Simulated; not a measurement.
System: ZrH2.

```cif
data_structure
_symmetry_space_group_name_H-M 'P 1'
_symmetry_Int_Tables_number 1
_cell_length_a 3.5274
_cell_length_b 3.5274
_cell_length_c 4.4148
_cell_angle_alpha 90.000
_cell_angle_beta 90.000
_cell_angle_gamma 90.000
_cell_volume 54.93
loop_
_atom_site_label
_atom_site_type_symbol
_atom_site_fract_x
_atom_site_fract_y
_atom_site_fract_z
_atom_site_occupancy
Zr1 Zr 0.00000 0.00000 0.00000 1
Zr2 Zr 0.50000 0.50000 0.50000 1
H1 H 0.00000 0.50000 0.25000 1
H2 H 0.50000 0.00000 0.75000 1
H3 H 0.50000 0.00000 0.25000 1
H4 H 0.00000 0.50000 0.75000 1
```

Space group I4/mmm; a cell that goes back to a database of computed crystals (as listed there, or changed since), not necessarily the ambient phase.

These are results of an electronic-structure code, DFT, r2SCAN, PAW with the program's default frozen-core files, scalar-relativistic, not measurements.

Q: Predict the valence pseudo-density and electron localisation function between the atoms.

A: Zr–H (2.08 Å): ρ is about 0.49 e/Å³ halfway; the ELF climbs to about 1 towards the hydrogen.

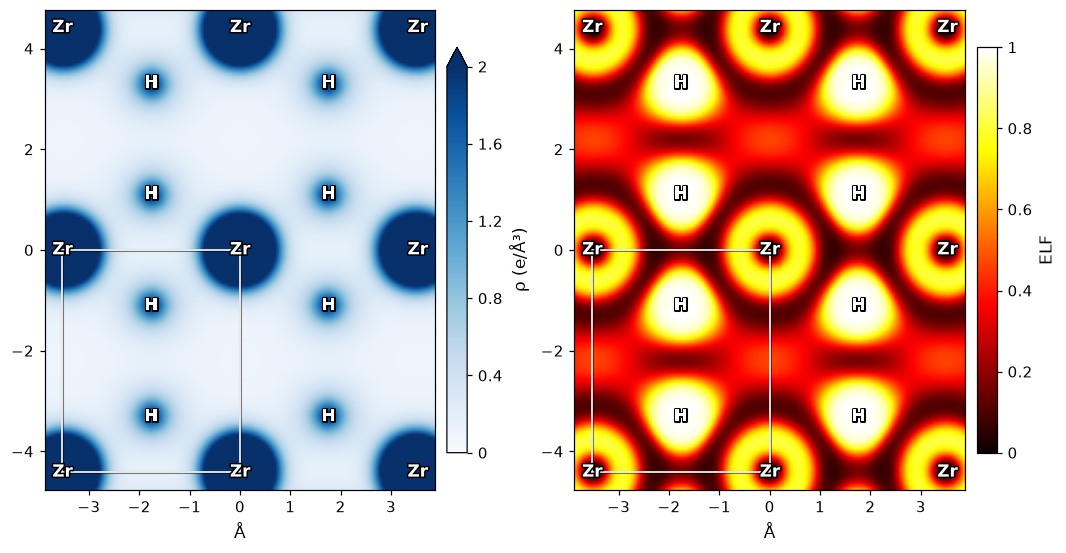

Computed valence pseudo-density and electron localisation function on the (100) plane of the conventional cell, in this order. 

In a PAW calculation such maps are meaningful between the atoms, not at the nuclei.

Timing: the run behind this (3 atoms in its input) took 33 s of wall time on one thread of Arm Neoverse V2, with a peak memory of 0.49 GiB. Command: `dft run input.yaml --threads 1 --pin off --max-ram 4096MiB --backend cpu --events-out ev --progress --plain --runs-dir out`. The host was shared, and the program was a development build.
